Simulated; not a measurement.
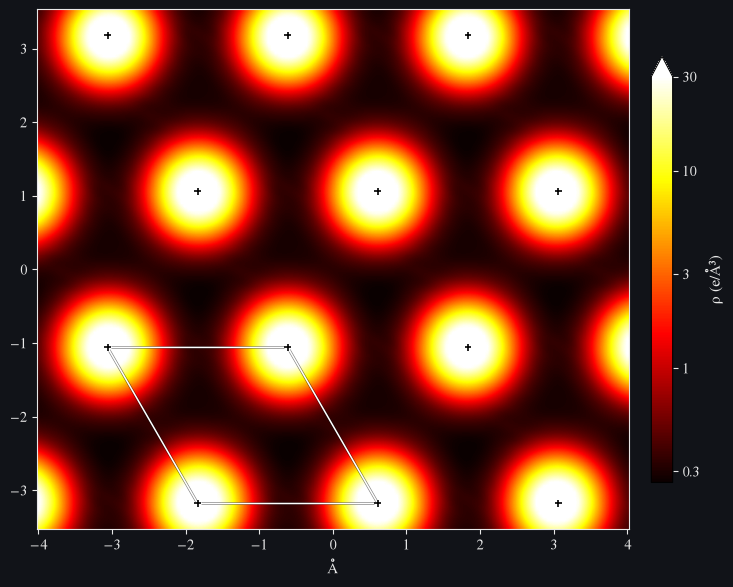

The valence electron density on a plane through atoms (crosses mark nuclei in the plane).

Computed with an electronic-structure code, Kohn-Sham DFT of a periodic cell, PBE0, built-in PAW.

Candidates:
A. SiC, a = 4.00 Å, b = 4.00 Å, c = 4.00 Å, α = 90.00°, β = 90.00°, γ = 90.00°. Space group Fm-3m; a generated structure, not necessarily the stable one.
B. Ni, a = 2.45 Å, b = 2.45 Å, c = 4.07 Å, α = 90.00°, β = 90.00°, γ = 120.00°. Space group P6₃/mmc; a cell that goes back to a database of computed crystals (as listed there, or changed since), not necessarily the ambient phase; spin-polarised.

**Which candidate gave the map?**

Candidate B: Ni on the (001) plane of the conventional cell, which holds Ni. Ni–Ni (2.45 Å): ρ is about 0.35 e/Å³ halfway.

Wall-clock times with 2 atoms in the input: PBE0 single point, 47 s; PBE0 cell relaxation, 56 s. They ran on one NVIDIA H100 GPU, with 2 threads of AMD EPYC 7R13 (Zen 3). This isn't a like-for-like benchmark. The hosts were shared, and the program was a development build.
